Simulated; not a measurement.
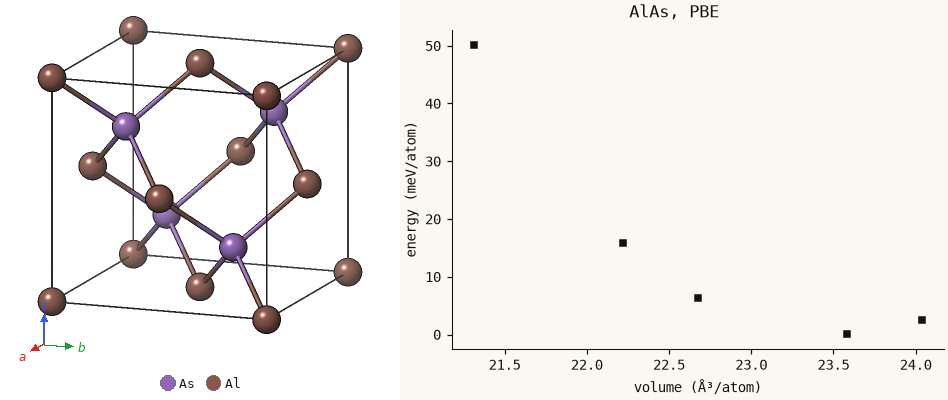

The picture above shows the energy against volume for AlAs, space group F-43m (No. 216). The conventional cell is drawn beside the plot.

Cell as given: a = 4.003 Å, b = 4.003 Å, c = 4.003 Å, α = 60.00°, β = 60.00°, γ = 60.00°; 2 atoms.

How it was computed, with an electronic-structure code: all-electron LAPW DFT, no spin polarisation; energies at scaled volumes of the given cell, shape and fractions fixed, counted from the fit's minimum, third-order Birch-Murnaghan fit. Level: PBE.

- k mesh: 8×8×8
- occupations: Fermi–Dirac
- smearing width: 0.05 eV
- potentials: all electron LAPW, scalar relativistic
- program settings: basis error eV/atom 0.0005

The points at volume 21.77 Å³/atom and 23.13 Å³/atom are left out of the plot. What values does the calculation give there?

| volume (Å³/atom) | energy (meV/atom) |
| --- | --- |
| 21.77 | 30.30 |
| 23.13 | 1.22 |

Timing: the PBE equation of state behind this (2 atoms in its input) took 68 s (wall time) on one thread of Arm Neoverse V2. The host was shared, and the program was a development build.
